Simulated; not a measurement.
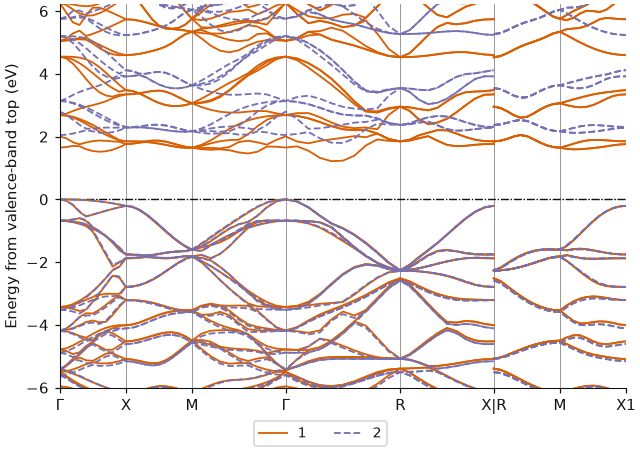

Band structures of ZnS₂, space group Pa-3, 12 atoms in the cell, by two methods on the same cell. Each is counted from its own valence-band top.

### Which curve is which? The methods: r2SCAN, LDA.

1 is LDA; 2 is r2SCAN. LDA gives a gap of 1.22 eV along the path and r2SCAN gives a gap of 1.80 eV along the path.

Settings. LDA: DFT LDA, scalar-relativistic, plane waves, PAW, no spin polarisation, 6×6×6 k mesh, 420 eV cutoff, Gaussian smearing of 0.02 eV. r2SCAN: DFT r2SCAN, scalar-relativistic, plane waves, PAW, no spin polarisation, 6×6×6 k mesh, 500 eV cutoff, Gaussian smearing of 0.02 eV.

Of two timed runs behind this, the shorter needed 1.8 min of wall time and the longer 2.9 min, on one thread of Intel Xeon Platinum 8259CL (Skylake/Cascade Lake). Shared hosts; development build.
